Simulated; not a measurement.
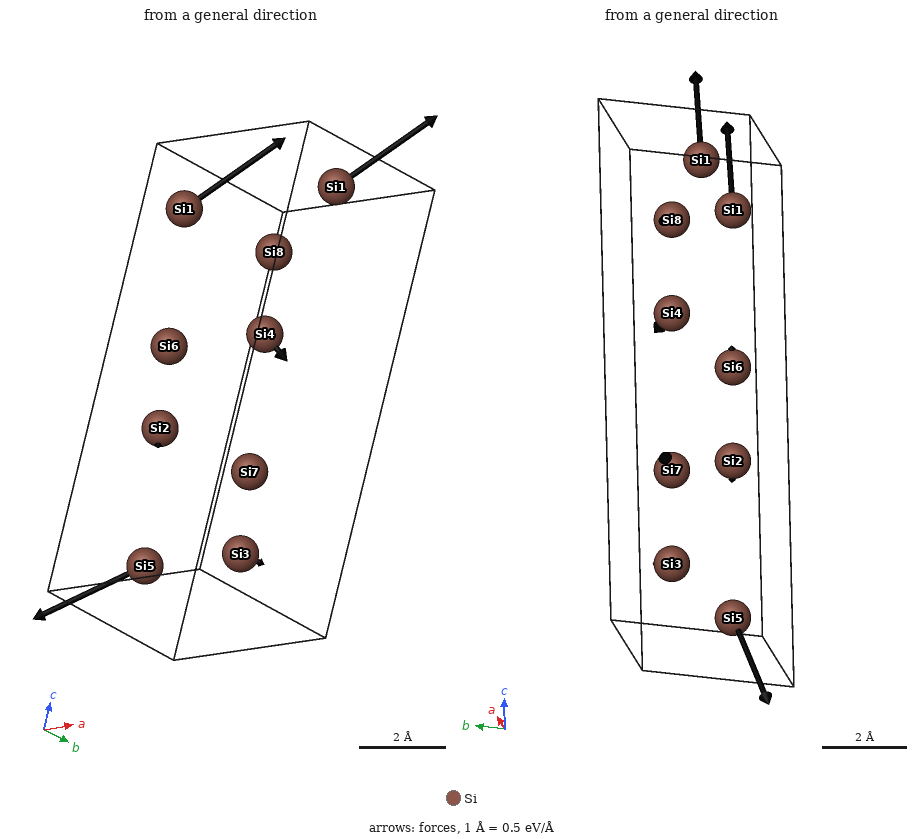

The image is a spheres-only drawing of a crystal, viewed from two general directions. The edges of the simulation cell are marked. The arrows are the computed forces on the atoms.

System: Si. The calculation used DFT r2SCAN, scalar-relativistic, plane waves, PAW, with a basis cut at 500 eV, an 8×8×2 sampling of the Brillouin zone, Gaussian smearing of 0.05 eV, no spin polarisation.

Question: Is the structure at a minimum of the energy?

Answer: No. The atoms still feel forces of up to about 1.3 eV/Å, far above a usual threshold of 0.01 to 0.03 eV/Å.

Question: On which atom is the force largest?

Answer: Si1 and Si5, about 1.3 eV/Å.

The initial geometry was a structure listed in the Materials Project. The cell was then strained or its atoms displaced on purpose. The program was used for an electronic-structure calculation on it.

Timing: the r2SCAN single point behind this (8 atoms in its input) took 4.3 s of wall time on 2 threads of AMD EPYC 9R45 (Zen 5), with a peak memory of 0.79 GiB. The host was shared, and the program was a development build.
